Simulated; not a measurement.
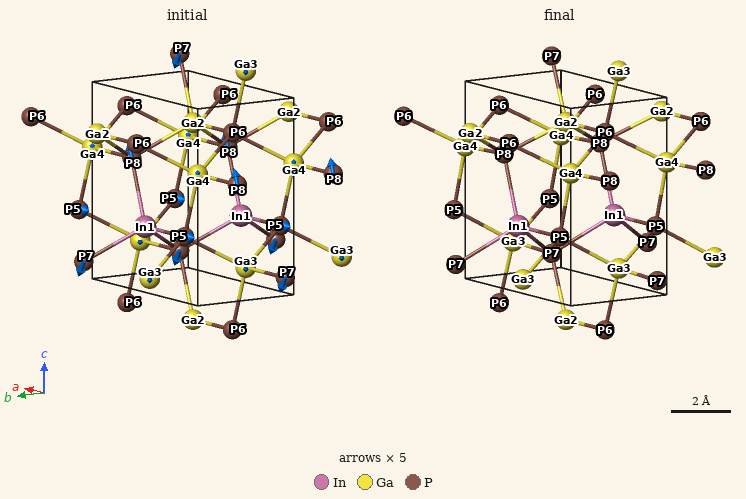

The structure of a crystal of InGa$_{3}$P$_{4}$ (set up in Pm) before (left) and after (right) a relaxation, at one scale. The blue arrows give the displacements (the part carried along by the change of the cell is left out), magnified 5 times.

A ball-and-stick model of the cell of the calculation, reduced to other axes, seen from a free direction. Lengths and directions refer to the drawn axes.

Case: 3 of 4 In sites taken by Ga, cell and atoms relaxed.

All numbers below come from DFT PBE, scalar-relativistic, plane waves, PAW. Set-up: plane-wave cutoff 420 eV; k-point mesh 10 × 6 × 6; occupations gaussian; smearing width 0.01 eV; no spin polarisation; cell and atoms relaxed; force threshold 0.015 eV/Å; at most 60 steps.

Q: Describe what moved and what it gained.

A: The run was cut off at its time limit before it had confirmed the relaxation, so the last structure need not be the relaxed one. After 2 geometry steps the energy has fallen by 35.7 meV per atom. The largest force component goes from 1.5 to 0.043 eV/Å. The pressure goes from 0.83 to −0.15 GPa. P7 moves most relative to the cell: 0.13 Å along [1 0 −2]. By element the largest moves are P 0.13 Å, Ga 0.03 Å, In 0.01 Å. The drawn cell changes as follows: a 6.522 → 6.530 Å (+0.1 %), b 3.963 → 3.958 Å (−0.1 %), c 6.864 → 6.882 Å (+0.3 %); the volume changes by +0.3 %. Some distances before and after: In1–P5 2.441 → 2.563 Å, In1–P8 2.431 → 2.545 Å, In1–P7 2.431 → 2.518 Å, Ga2–P7 2.431 → 2.356 Å. Among the angles between lasting bonds that change: In1–P7–In1 109.2° → 103.6°, P7–In1–P7 109.2° → 103.6°, Ga2–P7–Ga3 109.7° → 114.0°. The space group stays Pm (No. 6). The run took 7.4 min on 1 thread of Arm Neoverse V2, with other jobs on the host, peak memory 0.87 GiB.
